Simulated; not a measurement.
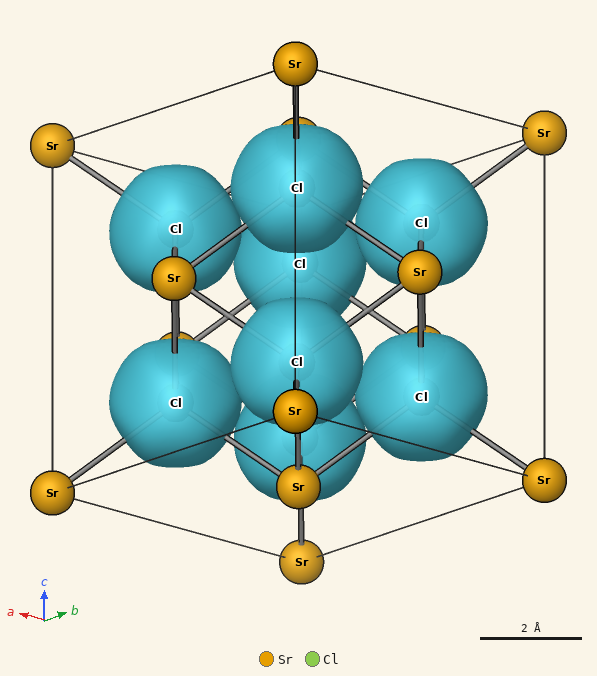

SrCl2. Isosurface of the electron localisation function at 0.65 (cyan), seen at an oblique angle. Only the valence region is drawn (cores and ρ < 0.01 e/Å³ removed). Sticks mark near contacts.

Space group Fmmm; changed on purpose from its base cell (strain +e along x and -e along y -0.0400, strain +e along z and -e/2 along x and y +0.0200).

Computed with an electronic-structure code, DFT PBE, scalar-relativistic, plane waves, PAW.

```
Sr Cl
1.0
     6.68653    0.00000    0.00000
     0.00000    0.00000   -7.17922
     0.00000    7.24961    0.00000
Sr Cl
4 8
Direct
  0.50000 0.50000 0.00000
  0.00000 0.50000 0.50000
  0.00000 0.00000 0.00000
  0.50000 0.00000 0.50000
  0.25000 0.75000 0.25000
  0.75000 0.75000 0.75000
  0.75000 0.25000 0.25000
  0.25000 0.25000 0.75000
  0.75000 0.75000 0.25000
  0.25000 0.75000 0.75000
  0.25000 0.25000 0.25000
  0.75000 0.25000 0.75000
```

Question: Describe the localisation domains.

Answer: At this value the surface marks out eight regions wrapped around Cl (the valence shell of each), counted in one cell of 12 atoms. Regions shared between cells count once.

Values along some short contacts:
Sr–Cl (3.05 Å): the ELF peaks at about 0.90 in the valence shell of Cl, 0.8 Å from its nucleus, and drops to about 0.05 between the two atoms: an ionic contact with no shared pair.

Timing: the PBE single point behind this (3 atoms in its input) took 4.3 s on one thread of Arm Neoverse V2, with a peak memory of 0.35 GiB. Command: `dft run input.yaml --threads 1 --pin off --max-ram 2048MiB --backend cpu --events-out ev --progress --plain --runs-dir out`. The host was shared with other jobs. The program was a development build.
